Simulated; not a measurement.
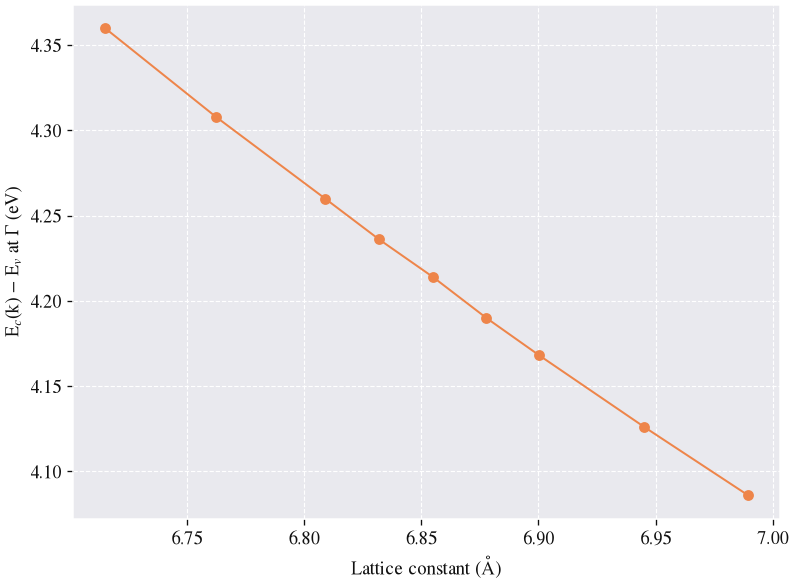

Lowest conduction level at Γ, counted from the valence-band top at Γ.

System: rocksalt RbBr, space group Fm-3m (No. 225), 2 atoms in the primitive cell. The cell is scaled uniformly. Computed with an electronic-structure code: PBEsol, built-in PAW set, no spin polarisation, no spin-orbit coupling, 7×7×7 k mesh, 420 eV cutoff.

How does this level move from a = 6.715 Å to a = 6.989 Å?

Γ falls by 0.27 eV.

What is the deformation potential dE/d ln V?

A straight line against ln V has a slope of −2.3 eV at Γ.

The values:
```csv
cell,Γ (eV),pressure (GPa)
a = 6.715 Å,4.36,0.9
a = 6.762 Å,4.31,0.6
a = 6.809 Å,4.26,0.2
a = 6.832 Å,4.24,0.1
a = 6.855 Å,4.21,−0.1
a = 6.878 Å,4.19,−0.2
a = 6.900 Å,4.17,−0.3
a = 6.945 Å,4.13,−0.5
a = 6.989 Å,4.09,−0.7
```

The PAW data sets were made with another functional. Spin-orbit coupling is left out, which matters for Br. LDA, GGA and most meta-GGA functionals understate gaps. A mesh with an odd division misses points of the zone boundary, where a smaller gap can lie.

Timing: 9 timed runs behind this (inputs of 2 atoms) took 1.5 to 11 s of wall time each (median 1.5 s), on one thread of Intel Xeon 6975P-C (Granite Rapids). The hosts were shared with other jobs. The program was a development build.
